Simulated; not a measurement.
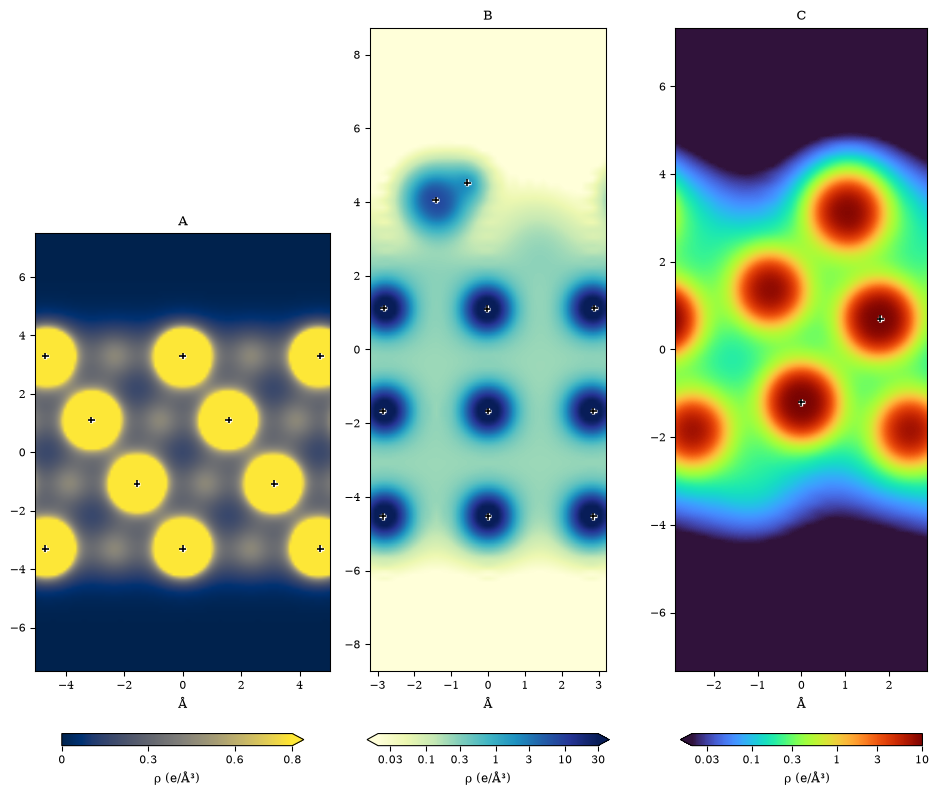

The valence charge density (pseudo) of 3 systems, each on a plane through atoms (crosses mark nuclei in the plane).

Level of theory: DFT PBE+D3(BJ), scalar-relativistic, plane waves, PAW.

System 1: Ir (slab), the (110) plane of the calculation cell, a cut from vacuum to vacuum. Computed without spin polarisation.

```yaml
crystal:
  lattice:
    - [5.43135, 0.00000, 0.00000]
    - [-2.71568, 4.70369, 0.00000]
    - [0.00000, 0.00000, 23.65202]
  atoms:
    - { symbol: Ir, position: [0.33333, 0.16667, 0.35938] }
    - { symbol: Ir, position: [0.33333, 0.66667, 0.35938] }
    - { symbol: Ir, position: [0.83333, 0.16667, 0.35938] }
    - { symbol: Ir, position: [0.83333, 0.66667, 0.35938] }
    - { symbol: Ir, position: [0.66667, 0.33333, 0.45313] }
    - { symbol: Ir, position: [0.66667, 0.83333, 0.45313] }
    - { symbol: Ir, position: [0.16667, 0.33333, 0.45313] }
    - { symbol: Ir, position: [0.16667, 0.83333, 0.45313] }
    - { symbol: Ir, position: [0.00000, 0.50000, 0.54554] }
    - { symbol: Ir, position: [0.00000, 0.00000, 0.54554] }
    - { symbol: Ir, position: [0.50000, 0.50000, 0.54554] }
    - { symbol: Ir, position: [0.50000, 0.00000, 0.54554] }
    - { symbol: Ir, position: [0.33333, 0.66667, 0.63805] }
    - { symbol: Ir, position: [0.33333, 0.16667, 0.63805] }
    - { symbol: Ir, position: [0.83333, 0.66667, 0.63805] }
    - { symbol: Ir, position: [0.83333, 0.16667, 0.63805] }
```

System 2: Al₁₂Ni₁₂HO (slab), the (100) plane of the calculation cell, a cut from vacuum to vacuum. Relaxed with some atoms held in place (force components of up to 0.9 eV/Å remain on those); computed without spin polarisation.

```
CELL_PARAMETERS angstrom
5.71485 0.00000 0.00000
0.00000 5.71485 0.00000
0.00000 0.00000 27.02356
ATOMIC_POSITIONS crystal
Ni 0.25000 0.25000 0.31454
Ni 0.25000 0.75000 0.31454
Ni 0.75000 0.25000 0.31454
Ni 0.75000 0.75000 0.31454
Al 0.00000 0.00000 0.36741
Al 0.00000 0.50000 0.36741
Al 0.50000 0.00000 0.36741
Al 0.50000 0.50000 0.36741
Ni 0.25000 0.25000 0.42028
Ni 0.25000 0.75000 0.42028
Ni 0.75000 0.25000 0.42028
Ni 0.75000 0.75000 0.42028
Al 0.99383 0.99981 0.47333
Al 0.99465 0.50000 0.47385
Al 0.50618 0.99981 0.47333
Al 0.50537 0.50000 0.47385
Ni 0.25001 0.24498 0.52302
Ni 0.25000 0.75513 0.52389
Ni 0.75002 0.24564 0.53376
Ni 0.75003 0.75294 0.53376
Al 0.01492 0.99863 0.58053
Al 0.01414 0.49975 0.57831
Al 0.48512 0.99861 0.58051
Al 0.48587 0.49975 0.57830
O 0.25008 0.00142 0.63223
H 0.25013 0.15159 0.64981
```

System 3: Ru (slab), the (100) plane of the calculation cell, a cut from vacuum to vacuum. Relaxed with some atoms held in place (force components of up to 1.7 eV/Å remain on those); computed without spin polarisation.

### Which map belongs to which system?

Panel A is system 1, Ir: the plane holds Ir. Ir–Ir (2.72 Å): ρ is about 0.45 e/Å³ halfway. Panel B is system 2, Al₁₂Ni₁₂HO: the plane holds Ni, O and H. O–H (0.98 Å): the density is about 3.7 e/Å³ at the midpoint. Panel C is system 3, Ru: the plane holds Ru. Ru–Ru (2.63 Å): ρ at the midpoint is about 0.45 e/Å³.

Timing: 3 timed runs behind this (PBE+D3(BJ) relaxation; inputs of 11 to 26 atoms) took 44 s to 8.4 min of wall time each, on 2 to 8 threads of Intel Xeon Platinum 8488C (Sapphire Rapids) or Intel Xeon at 2.7 GHz. Launch command of the longest: `dft run input.yaml --threads 8 --pin off --max-ram 22528MiB --backend cpu --events-out ev --progress --plain --runs-dir out`. The hosts were shared, so the times are rough. The program was a development build.
